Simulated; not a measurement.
Geometry relaxation, with input and output: Ti4O (part 1 of 2)

System: Ti4O (slab, 5 atoms in the cell).
Method: DFT PBEsol, scalar-relativistic, plane waves, PAW, PAW set soft_1, no spin polarisation.

The structure derives from an entry of the Crystallography Open Database. The input holds or restrains some coordinates. Figures and captions count atoms from 1; the log counts them from 0 in places.

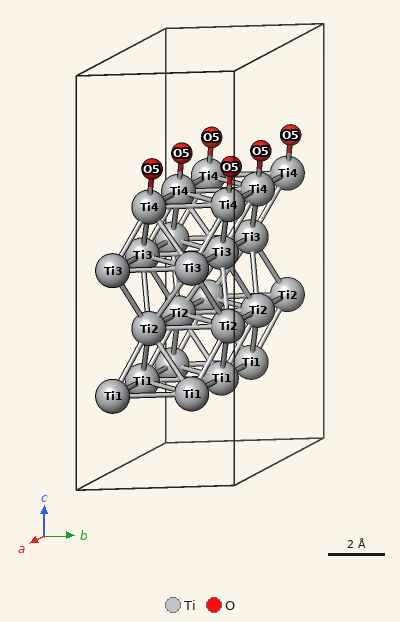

*The input geometry (ball-and-stick view of the 3 × 2 repeat of the cell, with the vacuum cut short, seen slightly off an axis; atoms are numbered from 1 in the order of the input). An atom can appear more than once, as a periodic image.*

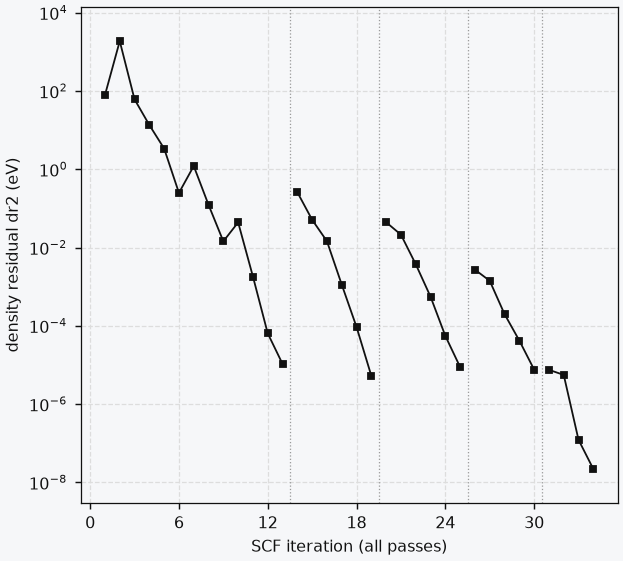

*Convergence of the self-consistent field: density residual dr2 against the SCF iteration. The dotted lines part the SCF passes of the relaxation: geometry steps, rejected trials and re-solves on a re-selected basis.*

The 5 passes take 4 to 13 iterations each, 34 in all.

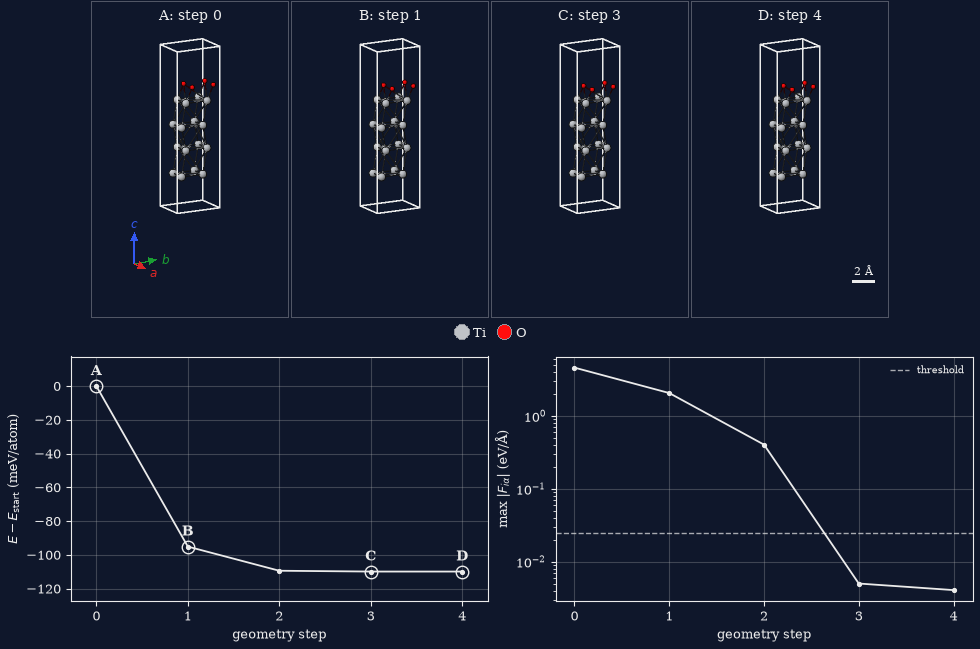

*Frames of the restrained relaxation (ball-and-stick view of the 2 × 2 repeat of the cell, with the vacuum cut short, seen slightly off an axis) above the curves, on which the letters mark them (the first geometry is step 0 here and step 1 in the log).*

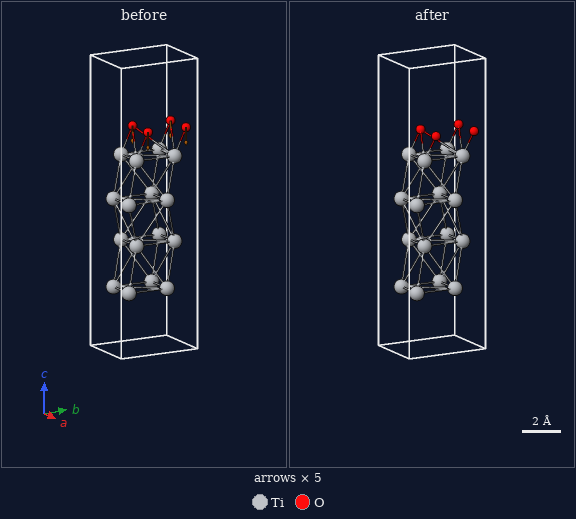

*Before (left) and after (right) the restrained relaxation, at one scale (ball-and-stick view of the 2 × 2 repeat of the cell, with the vacuum cut short, seen slightly off an axis). The orange arrows give the displacements, magnified 5 times.*

The energy falls by 110 meV per atom in 4 geometry steps. Largest force component left free by the constraints: 4.6 eV/Å at the start, 0.0041 eV/Å at the end. The atom that moves furthest is O5 (0.20 Å). Ti stays in place. The cell stays as it was. Among the contacts that change: Ti4–O5 1.806 → 1.628 Å. Among the angles that change: Ti4–O5–Ti4 76.4° → 82.6°, Ti4–O5–Ti4 64.1° → 67.3°. (Atoms are counted from 1 in the order of the input.)

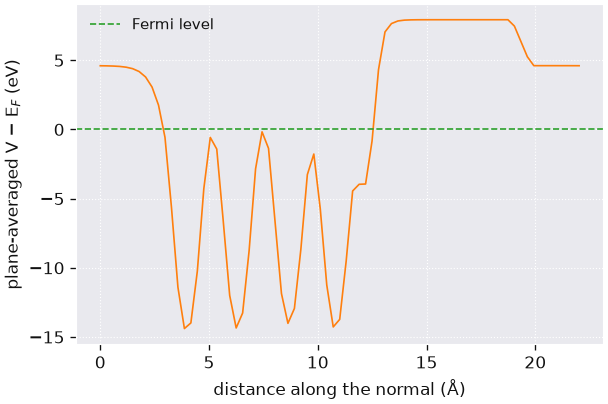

*Plane average of the electrostatic potential energy of an electron across the cell, from the Fermi level.*

The vacuum level lies 7.93 eV above the Fermi level on the upper side and 4.61 eV on the lower.

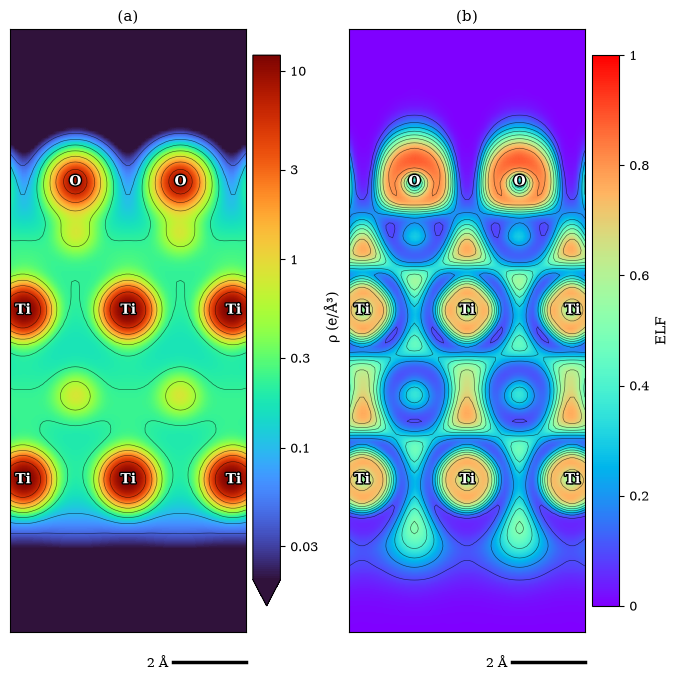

*(a) valence charge density (pseudo); (b) electron localisation function on the (100) plane of the calculation cell, a cut from vacuum to vacuum.*

Atoms in the plane: Ti and O. Ti–Ti (2.90 Å): the density is about 0.2 e/Å³ at the midpoint; the ELF is about 0.25 at the midpoint; no localised pair between them. The density dies away to nearly zero in the vacuum. The strong features right at Ti lie inside the PAW spheres (semicore, d or f shells) and say nothing about bonding. The plotted fields are those of the smooth pseudo-waves, so they aren't physical inside the PAW spheres.

The input that produced these results follows, with the program's output.

Input
```yaml
crystal:
  lattice:
    - [2.8999670177, 0.0, 0.0]
    - [-1.4499835088, 2.5114451074, 0.0]
    - [0.0, 0.0, 22.3116752696]
  atoms:
    - { symbol: Ti, position: [0.6666666667, 0.3333333333, 0.1792783353] }
    - { symbol: Ti, position: [0.3333333333, 0.6666666667, 0.2821522919] }
    - { symbol: Ti, position: [0.6666666667, 0.3333333333, 0.388703203] }
    - { symbol: Ti, position: [0.3333333333, 0.6666666667, 0.484574786] }
    - { symbol: O, position: [0.6666666667, 0.8333333333, 0.5562861201] }
basis:
  ecutwfc: 420
kpoints:
  mp_grid: { grid: [9, 9, 1] }
hamiltonian:
  xc: pbesol
  pseudopotentials: { kind: paw, paw: { folder: soft_1 } }
scf:
  occupations: { method: gaussian, width: 0.1 }
output:
  forces: true
  eigenvalues: true
  write_density: true
  write_potential: true
  elf: true
  volumetric_format: npy
relax:
  adjacent_minimum: "off"
  f_tol: 0.025
  max_steps: 16
  constraints: [{ sites: [0, 1, 2, 3] }, { sites: [4], fix: xy }]
efield:
  axis: 3
  dipole_correction: true
  ramp_width: 0.04
```

Launch command:
```bash
dft run input.yaml --threads 1 --pin off --max-ram 3072MiB --backend cpu --events-out ev --progress --plain --runs-dir out
```

Log
```
Warning: [file] the record states the generating functional pbe (its physics header spells it `PBE`), which answers neither for hamiltonian.xc's functional nor for the pbesol family's — results may be inconsistent (PPs are generated against a specific XC)
Warning: [file] the record states the generating functional pbe (its physics header spells it `PBE`), which answers neither for hamiltonian.xc's functional nor for the pbesol family's — results may be inconsistent (PPs are generated against a specific XC)
Engine: dft, aarch64-unknown-linux-gnu
Pseudopotentials: kind: paw
Pseudopotential: Ti, paw, valence charge 12, recommended cutoff 420 eV (normal), [file]
Pseudopotential: O, paw, valence charge 6, recommended cutoff 420 eV (normal), [file]
Functional definition: PBEsol
  exchange = pbesol_x
  correlation = pbesol_c
Crystal: 5 atoms, lattice volume = 162.498 Å³
Basis set: ecut = 420 eV, 3171 PW (Γ), exchange–correlation on 40×40×300 points (8 copies of the dense FFT grid, shifted against one another)
Bands: 33, of which v1, the nominal top of the filled ones, is band 27 counted from 1 (26 counted from 0)
Symmetry: 2 space group operations
Space group: Cm (ITA 8), of the structure as read, at distance tolerance 5.5e-5 Å
k-points: 25 of 81 (time reversal used)
Non-local potential: Ti, projectors of the file, l = 0: 3, l = 1: 2, l = 2: 3, l = 3: 1
Non-local potential: O, projectors of the file, l = 0: 2, l = 1: 2, l = 2: 1
PAW form: soft (Blöchl's): semilocal exchange-correlation on the pseudo side does not see the compensation charge
PAW frozen core: Ti, regenerated for the run's functional, and the local potential with it (the file was generated under x = pbe(κ = 0.804, μ = 0.2195149727645171), c = pbe(β = 0.06672455060314922))
PAW frozen core: O, regenerated for the run's functional, and the local potential with it (the file was generated under x = pbe(κ = 0.804, μ = 0.2195149727645171), c = pbe(β = 0.06672455060314922))
PAW one-centre angular grid: Ti, 590 points (default); XC on 64 Gauss nodes
PAW one-centre angular grid: O, 110 points (default); XC on 64 Gauss nodes
Initial density: superposition of atomic densities (neutral atoms: chi_scale 0, normalization atom)
Initial wavefunctions: pseudopotential atomic-orbital guess
Functional: x = pbesol(κ = 0.804, μ = 0.12345679012345678), c = pbesol(β = 0.046)
SCF iter   1: F=—  HF=-10458.671633 eV  |F-HF|=—  |Δ(HF+E_count)|=         —  Δρ=7.94e-2  dr2=7.85e1  ethr=3.10e-3  p=-0.000 e·Å  D=-4.69e-7 V/Å  ΔV_dip=0.00 eV  dr2_dipole=4.45e1  V_vac-E_F(+/−)=8.63/8.63 eV  ⟨swp⟩=8.9  Hψ=4188  notcnv=0
efield: sawtooth ramp at fractional position 0.8478 (placed from the atoms, in the widest stretch of the axis that holds none; the zero of the levels goes with the place), width 0.0400; the density the first Hamiltonian is built on has a dipole p = -0.000 e·Å; the dipole correction subtracts the counter field D = -4.69e-7 V/Å, which shifts the + side's vacuum level by +0.00 eV against the − side's; the planar-averaged density in the ramp window peaks in size at 9.8e-7 e/Å³
preconditioner: auto → LDOS  [metal: Δε(μ)=0.067 eV  Ē_g=5.017 eV  σ=0.100 eV  W_gap=0.34  n_scr=16 (ndim 8)  ℏωp=13.7 eV  f_vac=0.471  D(μ)=4.15/eV (n_scr^D=14)  β→1.0]
SCF iter   2: F=—  HF=-10494.055240 eV  |F-HF|=—  |Δ(HF+E_count)|=    3.54e1  Δρ=2.99e-1  dr2=1.88e3  ethr=3.10e-3  p=-0.766 e·Å  D=-8.53e-1 V/Å  ΔV_dip=19.04 eV  dr2_dipole=1.74e3  V_vac-E_F(+/−)=15.39/-3.64 eV  ⟨swp⟩=15.4  Hψ=7024  notcnv=0  defer=44  recentre
SCF iter   3: F=—  HF=-10456.712128 eV  |F-HF|=—  |Δ(HF+E_count)|=    3.73e1  Δρ=5.89e-2  dr2=6.12e1  ethr=3.10e-3  p=-0.017 e·Å  D=-1.84e-2 V/Å  ΔV_dip=0.41 eV  dr2_dipole=3.82e1  V_vac-E_F(+/−)=8.04/7.66 eV  ⟨swp⟩=9.5  Hψ=4695  notcnv=0  defer=21
SCF iter   4: F=—  HF=-10455.200898 eV  |F-HF|=—  |Δ(HF+E_count)|=    1.51e0  Δρ=2.43e-2  dr2=1.35e1  ethr=3.10e-3  p=0.077 e·Å  D=8.63e-2 V/Å  ΔV_dip=-1.93 eV  dr2_dipole=1.14e1  V_vac-E_F(+/−)=7.97/9.87 eV  ⟨swp⟩=7.5  Hψ=2270  notcnv=0  defer=18
SCF iter   5: F=—  HF=-10454.855054 eV  |F-HF|=—  |Δ(HF+E_count)|=   3.46e-1  Δρ=1.22e-2  dr2=3.38e0  ethr=3.10e-3  p=0.040 e·Å  D=4.49e-2 V/Å  ΔV_dip=-1.00 eV  dr2_dipole=2.98e0  V_vac-E_F(+/−)=8.61/9.57 eV  ⟨swp⟩=4.2  Hψ=1352  notcnv=0  defer=22
SCF iter   6: F=—  HF=-10454.692040 eV  |F-HF|=—  |Δ(HF+E_count)|=   1.63e-1  Δρ=7.76e-3  dr2=2.49e-1  ethr=3.10e-3  p=-0.048 e·Å  D=-5.31e-2 V/Å  ΔV_dip=1.18 eV  dr2_dipole=1.14e-1  V_vac-E_F(+/−)=8.75/7.54 eV  ⟨swp⟩=3.7  Hψ=1232  notcnv=0  defer=27
SCF iter   7: F=—  HF=-10454.649254 eV  |F-HF|=—  |Δ(HF+E_count)|=   4.28e-2  Δρ=7.25e-3  dr2=1.21e0  ethr=4.62e-4  p=-0.167 e·Å  D=-1.86e-1 V/Å  ΔV_dip=4.14 eV  dr2_dipole=7.62e-1  V_vac-E_F(+/−)=9.04/4.90 eV  ⟨swp⟩=4.2  Hψ=1542  notcnv=0  defer=22  recentre
SCF iter   8: F=—  HF=-10454.642163 eV  |F-HF|=—  |Δ(HF+E_count)|=   7.09e-3  Δρ=6.65e-3  dr2=1.23e-1  ethr=4.62e-4  p=-0.163 e·Å  D=-1.82e-1 V/Å  ΔV_dip=4.06 eV  dr2_dipole=1.69e-2  V_vac-E_F(+/−)=8.81/4.75 eV  ⟨swp⟩=2.4  Hψ=1261  notcnv=0  defer=18
SCF iter   9: F=—  HF=-10454.637067 eV  |F-HF|=—  |Δ(HF+E_count)|=   5.10e-3  Δρ=1.73e-3  dr2=1.44e-2  ethr=2.28e-4  p=-0.196 e·Å  D=-2.19e-1 V/Å  ΔV_dip=4.88 eV  dr2_dipole=9.44e-3  V_vac-E_F(+/−)=8.90/4.03 eV  ⟨swp⟩=2.0  Hψ=1178  notcnv=0  defer=17
SCF iter  10: F=—  HF=-10454.635393 eV  |F-HF|=—  |Δ(HF+E_count)|=   1.67e-3  Δρ=1.27e-3  dr2=4.39e-2  ethr=2.67e-5  p=-0.177 e·Å  D=-1.97e-1 V/Å  ΔV_dip=4.40 eV  dr2_dipole=2.86e-2  V_vac-E_F(+/−)=8.91/4.51 eV  ⟨swp⟩=2.3  Hψ=1192  notcnv=0  defer=17
SCF iter  11: F=—  HF=-10454.635114 eV  |F-HF|=—  |Δ(HF+E_count)|=   2.79e-4  Δρ=5.35e-4  dr2=1.81e-3  ethr=2.67e-5  p=-0.172 e·Å  D=-1.91e-1 V/Å  ΔV_dip=4.27 eV  dr2_dipole=4.70e-4  V_vac-E_F(+/−)=8.88/4.61 eV  ⟨swp⟩=1.2  Hψ=817  notcnv=0  defer=17
SCF iter  12: F=—  HF=-10454.635086 eV  |F-HF|=—  |Δ(HF+E_count)|=   2.83e-5  Δρ=1.30e-4  dr2=6.40e-5  ethr=3.35e-6  p=-0.171 e·Å  D=-1.91e-1 V/Å  ΔV_dip=4.26 eV  dr2_dipole=4.61e-7  V_vac-E_F(+/−)=8.87/4.61 eV  ⟨swp⟩=2.0  Hψ=1092  notcnv=0  defer=17
SCF iter  13: F=-10454.635086 eV  HF=-10454.635089 eV  |F-HF|=2.75e-6  |Δ(HF+E_count)|=   2.84e-6  Δρ=5.43e-5  dr2=1.06e-5  ethr=2.89e-8  p=-0.172 e·Å  D=-1.91e-1 V/Å  ΔV_dip=4.26 eV  dr2_dipole=2.25e-8  V_vac-E_F(+/−)=8.87/4.61 eV  ⟨swp⟩=28.6  Hψ=10845  notcnv=0
SCF 1 converged in 13 iterations: F = -10454.635086 eV  dr2 = 1.06e-5
  Residual-converged pass: ⟨swp⟩=1.0  Hψ=926  notcnv=0  max |occ|·‖R‖ = 7.0e-9 eV (tolerance 1.0e-8 eV)  dr2=1.06e-5  dr2_onsite=3.15e-7  max |Δocc| = 7.2e-11
  greatest PAW one-centre occupation: 0.999 electrons in one spin orbital (limit 2), on the Ti atom at site 0 (counted from 0), in its partial waves of l = 0
relax step   1: F+E_penalty+E_count = -10454.63508606 eV  Δ(F+E_penalty+E_count) = +0.000e0 eV  max|allowed force component| = 4.636e0 eV/Å  Δτ_max = 0.0000 Å  (13 SCF iters, dr2 threshold 1.56e-5 eV, accepted)
Initial density: handed on by an earlier stage of this run
Initial wavefunctions: those handed on with the density
iter 1 solved again at ethr=4.07e-4 eV; its pass at ethr=3.10e-3 eV (dr2=2.20e-1 eV) is discarded
SCF iter   1: F=—  HF=-10455.136857 eV  |F-HF|=—  |Δ(HF+E_count)|=         —  Δρ=9.05e-3  dr2=2.59e-1  ethr=4.07e-4  p=-0.172 e·Å  D=-1.91e-1 V/Å  ΔV_dip=4.26 eV  dr2_dipole=4.39e-2  V_vac-E_F(+/−)=8.89/4.62 eV  ⟨swp⟩=2.0  Hψ=2938  notcnv=0  defer=17
efield: sawtooth ramp at fractional position 0.8478 (handed on by an earlier solve), width 0.0400; the density the first Hamiltonian is built on has a dipole p = -0.172 e·Å; the dipole correction subtracts the counter field D = -1.91e-1 V/Å, which shifts the + side's vacuum level by +4.26 eV against the − side's; the planar-averaged density in the ramp window peaks in size at 2.7e-6 e/Å³
eigensolver tolerance schedule calibrated: the retry pair's looser diagonalisation under-reported the residual by θ = 0.15 (0.17/decade); ethr = c·dr2/N_el runs at the constant in force after the calibration composes with the one it found (an armed cap, an earlier calibration), c = 3.4e-2
preconditioner: auto → LDOS  [metal: Δε(μ)=0.027 eV  Ē_g=4.206 eV  σ=0.100 eV  W_gap=0.15  n_scr=16 (ndim 8)  ℏωp=13.7 eV  f_vac=0.489  D(μ)=6.97/eV (n_scr^D=72)  β→1.0]
SCF iter   2: F=—  HF=-10455.119922 eV  |F-HF|=—  |Δ(HF+E_count)|=   1.69e-2  Δρ=4.30e-3  dr2=5.12e-2  ethr=1.63e-4  p=-0.135 e·Å  D=-1.50e-1 V/Å  ΔV_dip=3.34 eV  dr2_dipole=3.58e-3  V_vac-E_F(+/−)=7.95/4.61 eV  ⟨swp⟩=3.1  Hψ=1758  notcnv=0  defer=17
SCF iter   3: F=—  HF=-10455.111147 eV  |F-HF|=—  |Δ(HF+E_count)|=   8.77e-3  Δρ=1.80e-3  dr2=1.45e-2  ethr=3.22e-5  p=-0.151 e·Å  D=-1.68e-1 V/Å  ΔV_dip=3.75 eV  dr2_dipole=1.83e-3  V_vac-E_F(+/−)=8.36/4.61 eV  ⟨swp⟩=3.0  Hψ=1765  notcnv=0  defer=17
SCF iter   4: F=—  HF=-10455.110371 eV  |F-HF|=—  |Δ(HF+E_count)|=   7.76e-4  Δρ=4.77e-4  dr2=1.13e-3  ethr=9.09e-6  p=-0.151 e·Å  D=-1.68e-1 V/Å  ΔV_dip=3.75 eV  dr2_dipole=2.52e-4  V_vac-E_F(+/−)=8.35/4.61 eV  ⟨swp⟩=2.2  Hψ=1102  notcnv=0  defer=17
SCF iter   5: F=—  HF=-10455.110270 eV  |F-HF|=—  |Δ(HF+E_count)|=   1.01e-4  Δρ=1.47e-4  dr2=9.34e-5  ethr=7.09e-7  p=-0.150 e·Å  D=-1.67e-1 V/Å  ΔV_dip=3.72 eV  dr2_dipole=1.20e-5  V_vac-E_F(+/−)=8.33/4.61 eV  ⟨swp⟩=3.0  Hψ=1168  notcnv=0  defer=17
SCF iter   6: F=-10455.110266 eV  HF=-10455.110269 eV  |F-HF|=3.12e-6  |Δ(HF+E_count)|=   8.53e-7  Δρ=3.99e-5  dr2=5.26e-6  ethr=5.87e-8  p=-0.150 e·Å  D=-1.67e-1 V/Å  ΔV_dip=3.71 eV  dr2_dipole=7.57e-7  V_vac-E_F(+/−)=8.32/4.61 eV  ⟨swp⟩=22.2  Hψ=9164  notcnv=0
SCF 2 converged in 6 iterations: F = -10455.110266 eV  dr2 = 5.26e-6
```

Run time: the PBEsol relaxation behind this (5 atoms in its input) took 93 s of wall time on one thread of Arm Neoverse V2, with a peak memory of 0.41 GiB. The host was shared with other jobs. The program was a development build.
